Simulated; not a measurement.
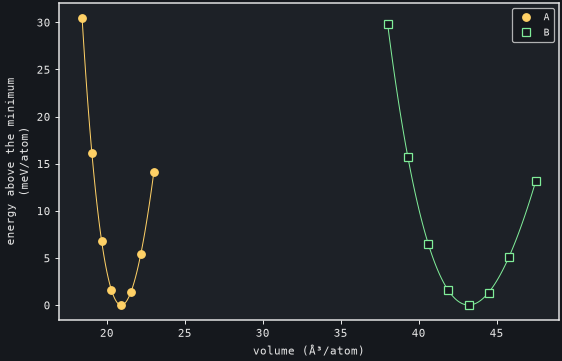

The figure compares two calculations of the energy above the minimum against volume, each curve from its own zero. The first is for LiBr, space group Fm-3m (No. 225).

The cell holds 2 atoms.

Calculation: third-order Birch-Murnaghan fit to density functional energies at scaled volumes of the given relaxed cell, shape and atoms relaxed at each volume (as far as symmetry leaves them free); energies count from the fitted minimum; plane waves with PAW datasets, Γ-centred k mesh. Level: PBE, no spin polarisation.

| setting | value |
| --- | --- |
| wave cutoff | 420 eV |
| k mesh | 8×8×8 |
| occupations | Gaussian |
| smearing width | 0.02 eV |

In the second, Li is replaced by Rb on all its sites, which gives RbBr in the same structure. The second calculation uses k mesh 6×6×6.

> Which of A and B is the second calculation, and what did the change do?

B. The equilibrium volume rises from 20.92 to 43.20 Å³/atom (+107 %) and the bulk modulus falls from 25.7 to 11.9 GPa (−54 %).

V0 and the bulk modulus come from third-order Birch–Murnaghan fits.

Wall times with 2 atoms in the input, where recorded: PBE single point (14 runs), 0.9 to 1.2 s each; PBE cell relaxation (2 runs), 3.2 to 5.7 s each. They ran on one thread of Arm Neoverse V1 or Arm Neoverse V2. The times give a sense of scale, and aren't a controlled comparison. The hosts were shared, and the program was a development build.
